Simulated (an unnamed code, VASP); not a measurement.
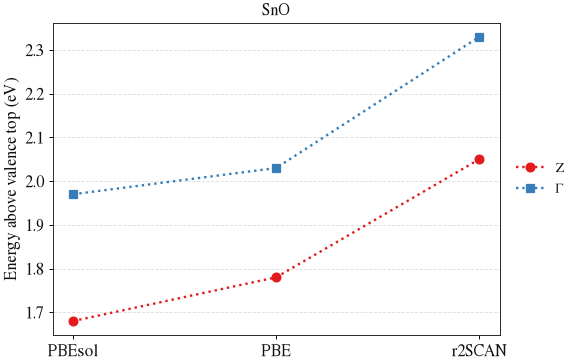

Lowest conduction level at each named k point, counted from the valence-band top at Γ, by several methods on one cell of SnO, space group P4/nmm (No. 129), 4 atoms in the cell; a = 3.864 Å, c = 4.951 Å (tetragonal axes). All runs are without spin-orbit coupling and carry no moments. The smallest gap lies off these points.

How do the methods rank at Z?

From low to high: PBEsol 1.68, PBE 1.78, r2SCAN 2.05 eV.

Do the methods agree on which of these conduction levels is lowest?

Yes: all put it at Z.

| method | program | Z (eV) | Γ (eV) |
| --- | --- | --- | --- |
| PBEsol | unnamed-code LAPW | 1.68 | 1.97 |
| PBE | unnamed-code LAPW | 1.78 | 2.03 |
| r2SCAN | VASP | 2.05 | 2.33 |

Settings. PBEsol: all-electron LAPW, 7×7×6 k mesh, Fermi-Dirac smearing of 0.05 eV (unnamed code). PBE: all-electron LAPW, 7×7×6 k mesh, Fermi-Dirac smearing of 0.05 eV (unnamed code). r2SCAN: VASP PAW PBE potentials, release 64 (Sn_d, O), 6×6×6 k mesh, 520 eV cutoff, Gaussian smearing of 0.02 eV (VASP).

These are three of the 4 methods that were run on this cell. The runs come from different programs and meshes, which adds differences of its own. LDA, GGA and most meta-GGA functionals understate gaps. The usual form of SnO is litharge (tetragonal). r2SCAN: the PAW data sets were made with another functional. Over all k points computed the smallest gap is 0.49 eV in PBEsol, 0.51 eV in PBE and 0.45 eV in r2SCAN, and a mesh with an odd division can miss a smaller one.

Wall times: PBEsol single point in the unnamed code, 18 s on 2 threads of Arm Neoverse V2; PBE single point in the unnamed code, 18 s on 2 threads of Arm Neoverse V2. The hosts were shared with other jobs. The unnamed code was a development build.
